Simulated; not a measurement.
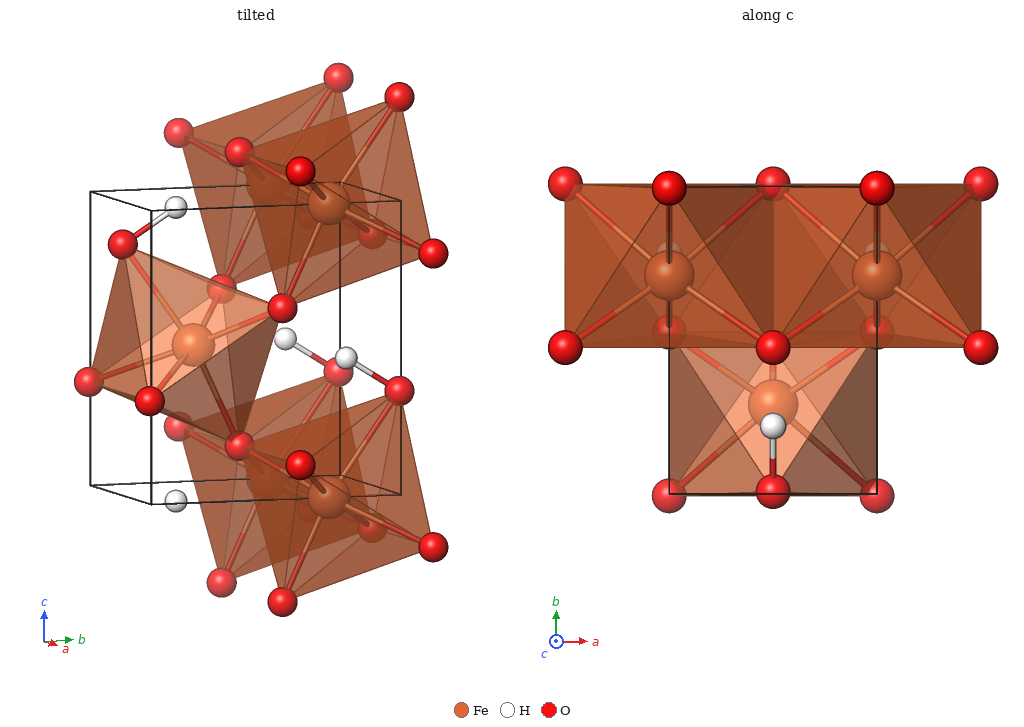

An orthographic polyhedral view of the structure, slightly off an axis and along the c axis. The wireframe shows the conventional unit cell. A few atoms beyond the faces are included.

The box has a = 2.994 Å, b = 4.432 Å, c = 4.937 Å, α = 90.00°, β = 90.00°, γ = 90.00°.

A stick is drawn for Fe–O up to 2.54 Å, H–O up to 1.27 Å (cut-off distances).

The composition is FeHO$_{2}$.

Question: Which of the 230 space groups is it?

Answer: Pmn2_1 (No. 31), with Fe on 2a, H on 2a, O on 2a and O on 2a.

Question: What is the coordination of H?

Answer: One O at about 1.1 Å.

Question: What is Fe bonded to?

Answer: Six O in a distorted octahedral arrangement at about 1.9 to 2.1 Å.

Question: What extended units do the bonds make?

Answer: The bonds build a three-dimensional framework.

Question: How are the polyhedra built and linked?

Answer: The polyhedra are FeO6 octahedra; they share corners and edges.

Source of the structure: a structure as deposited in the Crystallography Open Database. Earlier steps of the study may have refined or changed the cell and positions. It was set up as input for a calculation with the program.

The PBE single point behind this (8 atoms in its input) was stopped at its time limit after 8.9 min of wall time on one thread of Intel Xeon at 2.5 GHz (Skylake/Cascade Lake), with a peak memory of 1 GiB. The host was shared with other jobs. The program was a development build.
